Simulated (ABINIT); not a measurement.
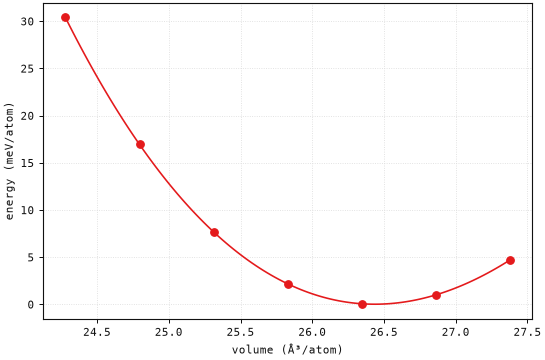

The plot gives the computed energy against volume for CaSe, space group Fm-3m (No. 225).

Structure:
```
Se Ca
1.0
     0.00000    2.95600    2.95600
     2.95600    0.00000    2.95600
     2.95600    2.95600    0.00000
Se Ca
1 1
Direct
  0.50000 0.50000 0.50000
  0.00000 0.00000 0.00000
```

How it was computed, with ABINIT 10.8.3: plane-wave DFT, no spin polarisation; energies at scaled volumes of the given cell, shape and fractions fixed, counted from the fit's minimum, third-order Birch-Murnaghan fit. Level: PBE.

- k mesh: 8×8×8
- occupations: Fermi–Dirac
- smearing width: 0.05 eV
- potentials: JTH PAW PBE v2.0
- wave cutoff: 517 eV
- program settings: ecut fine grid 1034.03 eV

This calculation gives: equilibrium volume 26.44 Å³/atom and bulk modulus 47.6 GPa.

Now Ca is replaced by Lu on all its sites, which gives LuSe in the same structure. The second calculation uses wave cutoff 625.8619 eV. How do these quantities change?

The equilibrium volume falls from 26.44 to 22.65 Å³/atom (−14 %) and the bulk modulus rises from 47.6 to 81.7 GPa (+72 %).

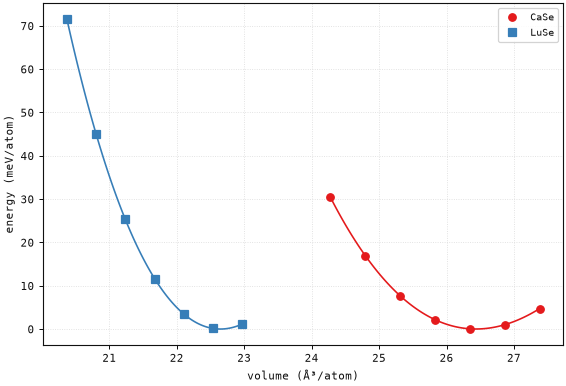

The two results together.

For both, limits of the calculation: pressures at fixed basis lie under the slope of the energies.

V0 and the bulk modulus come from third-order Birch–Murnaghan fits.

Of two timed runs behind this (PBE equation of state; inputs of 2 atoms), the shorter needed 90 s of wall time and the longer 12 min, on one thread of Arm Neoverse V1 or Intel Xeon Platinum 8488C (Sapphire Rapids). Launch command: `abinit run.abi > log 2>&1`. The hosts were shared with other jobs.
